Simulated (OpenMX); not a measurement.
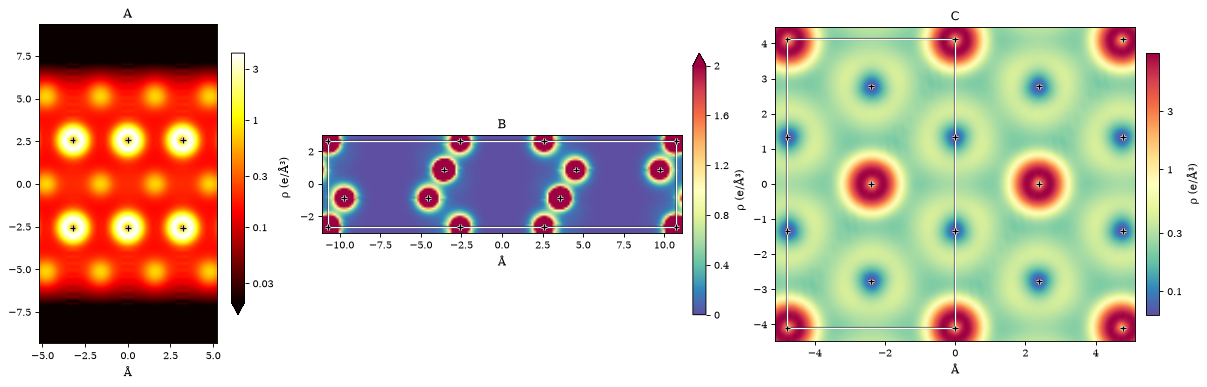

The valence charge density (pseudo) of 3 systems, each on a plane through atoms (crosses mark nuclei in the plane).

Method: Kohn-Sham DFT of a periodic cell, PBE, OpenMX 2013 PBE set in OpenMX 3.8.5.

System 1: Zr (slab), the (010) plane of the calculation cell, a cut from vacuum to vacuum. Not relaxed (largest force 0.6 eV/Å).

```
Zr
1.0
     3.23200    0.00000    0.00000
    -1.61600    2.79899    0.00000
     0.00000    0.00000   25.29400
Zr
5
Cartesian
  0.0000 1.8660 7.4999
  1.6160 0.9330 10.0736
  0.0000 1.8660 12.6470
  1.6160 0.9330 15.2204
  0.0000 1.8660 17.7941
```

System 2: TiO2, the (110) plane of the conventional cell. Space group R-3m; a cell that goes back to a database of computed crystals (as listed there, or changed since), not necessarily the ambient phase; not relaxed (largest force 0.8 eV/Å); computed pressure about −6 GPa in this cell.

```
CELL_PARAMETERS angstrom
3.07248 0.00000 0.00000
-1.53624 2.66085 0.00000
0.00000 0.00000 21.48889
ATOMIC_POSITIONS crystal
Ti 0.00000 0.00000 0.00000
Ti 0.66667 0.33333 0.33333
Ti 0.33333 0.66667 0.66667
O 0.33333 0.66667 0.04620
O 0.00000 0.00000 0.37953
O 0.66667 0.33333 0.71287
O 0.33333 0.66667 0.28713
O 0.00000 0.00000 0.62047
O 0.66667 0.33333 0.95380
```

System 3: TiSi2, the (001) plane of the conventional cell. Space group Fddd; a cell that goes back to a database of computed crystals (as listed there, or changed since), not necessarily the ambient phase; computed pressure about 3 GPa in this cell.

```xyz
24
Lattice="4.7790 0.0000 0.0000 0.0000 8.2350 0.0000 0.0000 0.0000 8.5258" Properties=species:S:1:pos:R:3 pbc="T T T"
Ti    3.5843    2.0588    2.1314
Ti    1.1948    6.1763    2.1314
Ti    1.1948    2.0588    6.3943
Ti    3.5843    6.1763    6.3943
Ti    2.3895    0.0000    0.0000
Ti    0.0000    4.1175    0.0000
Ti    0.0000    0.0000    4.2629
Ti    2.3895    4.1175    4.2629
Si    1.1948    3.3975    2.1314
Si    3.5843    7.5150    2.1314
Si    3.5843    3.3975    6.3943
Si    1.1948    7.5150    6.3943
Si    1.1948    0.7200    2.1314
Si    3.5843    4.8375    2.1314
Si    3.5843    0.7200    6.3943
Si    1.1948    4.8375    6.3943
Si    0.0000    1.3388    0.0000
Si    2.3895    5.4563    0.0000
Si    2.3895    1.3388    4.2629
Si    0.0000    5.4563    4.2629
Si    2.3895    2.7787    0.0000
Si    0.0000    6.8963    0.0000
Si    0.0000    2.7787    4.2629
Si    2.3895    6.8963    4.2629
```

Match each panel to its system.

Panel A is system 1, Zr: the plane holds Zr. Zr–Zr (3.23 Å): the density is about 0.17 e/Å³ at the midpoint. Panel B is system 2, TiO2: the plane holds Ti and O. Ti–O (2.03 Å): ρ is about 0.57 e/Å³ halfway. Panel C is system 3, TiSi2: the plane holds Ti and Si. Ti–Si (2.74 Å): ρ at the midpoint is about 0.27 e/Å³.

Cost: 3 timed runs behind this (PBE single point; inputs of 3 to 6 atoms) took 57 s to 5.8 min of wall time each, on one thread of AMD EPYC 7R43 (Zen 3) or Intel Xeon 6975P-C (Granite Rapids). Launch command of the longest: `openmx TiSi2.dat -nt 1 > TiSi2.std`. The hosts were shared with other jobs.
